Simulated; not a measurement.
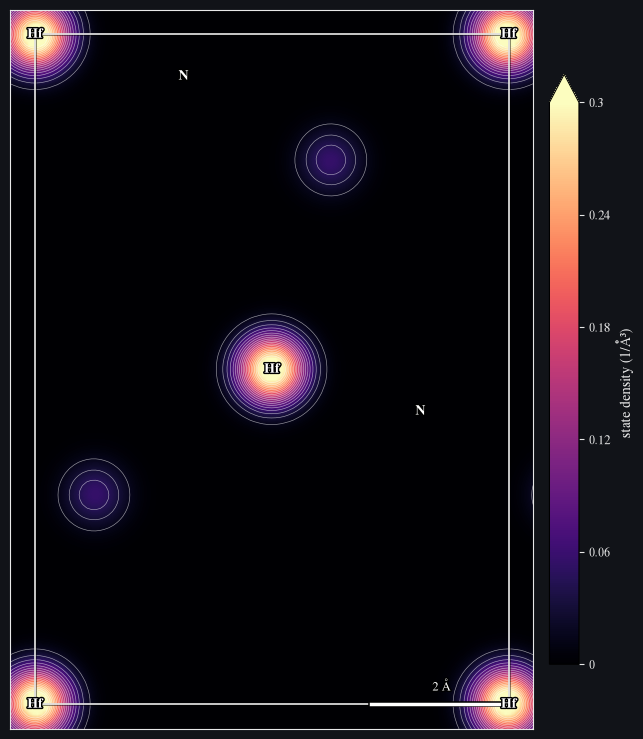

Hf₃N₄. Density of the Kohn–Sham states from −11.68 to −11.31 eV about the valence-band maximum (a separate group of bands), scaled to one electron a cell: a map on the (110) plane of the conventional cell.

Space group I-43d; the calculation finds a residual pressure of about 2 GPa at this fixed cell.

The calculation used DFT r2SCAN, scalar-relativistic, plane waves, PAW.

In a PAW calculation such maps are meaningful between the atoms, not at the nuclei.

What is the character of these states?

Projected on a minimal set of atomic orbitals (Löwdin), they are Hf 4f (over 95 %).
- In space (atomic cells sized by Bader volumes) the density divides as Hf over 95 % and N little.
- It nearly vanishes midway along the shortest Hf–N contact.
- It nearly vanishes midway along the shortest Hf–Hf contact.
- The group holds 84 electrons when full, in the cell of the calculation (14 atoms).
- Little of the density lies between the atoms' surroundings.

Of two timed runs behind this (inputs of 14 atoms), the shorter took 7 s of wall time and the longer 47 s, on 4 threads of Intel Xeon Platinum 8488C (Sapphire Rapids). The hosts were shared with other jobs. The program was a development build.
